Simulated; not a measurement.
# GaP: what the fields show

The calculation's input:

```
crystal:
  lattice:
    - [0.0, 2.6699607067, 2.6699607067]
    - [2.752536811, -0.0825761043, 2.752536811]
    - [2.752536811, 2.752536811, -0.0825761043]
  atoms:
    - { symbol: Ga, position: [0.0, 0.0, 0.0] }
    - { symbol: P, position: [0.75, 0.75, 0.75] }
basis:
  ecutwfc: 420
kpoints:
  mp_grid: { grid: [8, 8, 8] }
hamiltonian:
  xc: pbe
scf:
  occupations: { method: gaussian, width: 0.05 }
output:
  forces: true
  stress: true
  eigenvalues: true
  write_density: true
  write_potential: true
  elf: true
  volumetric_format: npy
```

Command:

```sh
dft run input.yaml --threads 1 --pin off --max-ram 2560MiB --backend cpu --events-out ev --progress --plain --runs-dir out
```

Below, planes, directions and counts refer to the conventional cell (a = 3.78 Å, b = 4.01 Å, c = 5.51 Å, α = 90.00°, β = 90.00°, γ = 90.00°).

Space group Imm2; changed on purpose from its base cell (strain -0.0600 x Voigt [0, 0, 0, 1, 0, 0], atoms carried along); not relaxed (largest force 0.4 eV/Å).

Level of theory: DFT PBE, scalar-relativistic, plane waves, PAW.

Core electrons are frozen (PAW), and the valence fields are smoothed inside the atomic spheres.

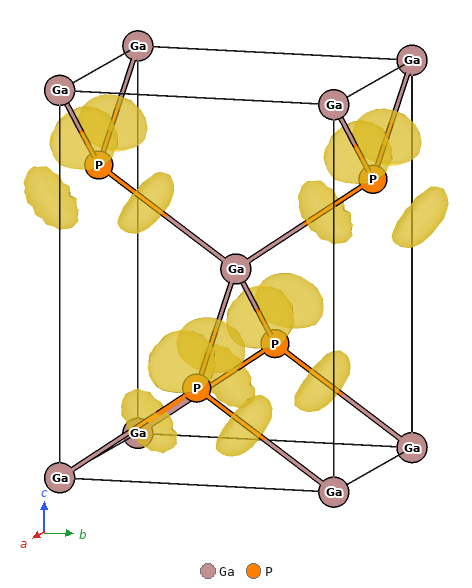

Figure 1. Isosurface of the electron localisation function at 0.85 (yellow), seen slightly off an axis. Core shells and regions of very low density are left out. Sticks mark near contacts.

Identify the bonds, lone pairs and shells in this picture.

At this value the surface marks out eight lobes of the valence shell of P pointing towards Ga (polar bonds), counted in one cell of 4 atoms. Any copies at cell faces, edges or corners count once. Profiles from the grid: Ga–P (2.34 Å): the ELF peaks at about 0.90 in the valence shell of P, 0.9 Å from its nucleus, and is about 0.75 at the midpoint. Ga–P (2.43 Å): the ELF peaks at about 0.90 in the valence shell of P, 0.9 Å from its nucleus, and is about 0.75 at the midpoint.

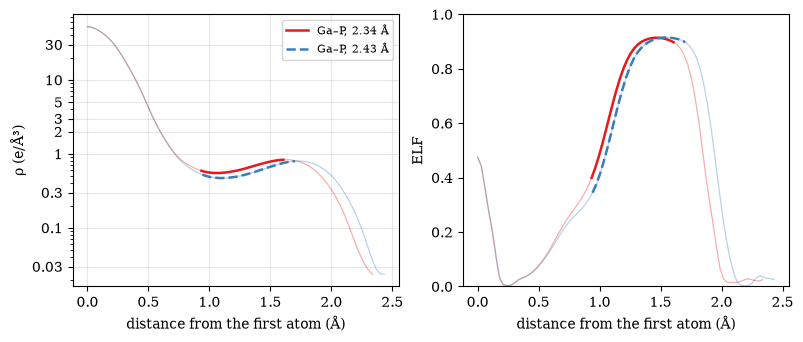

Figure 2. Valence electron density and ELF along straight lines between neighbouring atoms. Thin, pale parts lie inside the atomic spheres.

Compare the contacts.

Ga–P (2.34 Å): ρ is about 0.57 e/Å³ halfway; the ELF peaks at about 0.90 in the valence shell of P, 0.9 Å from its nucleus, and is about 0.75 at the midpoint.
Ga–P (2.43 Å): ρ at the midpoint is about 0.49 e/Å³; the ELF peaks at about 0.90 in the valence shell of P, 0.9 Å from its nucleus, and is about 0.75 at the midpoint.

Does the calculation give a band gap?

It is gapped, with a Kohn–Sham gap of 1.2 eV on the k-point mesh, an upper bound to the gap of this method.

Time and hardware: the PBE single point behind this (2 atoms in its input) needed 9.8 s of wall time on one thread of Intel Xeon Platinum 8259CL (Skylake/Cascade Lake), with a peak memory of 0.46 GiB. The host was shared, and the program was a development build.
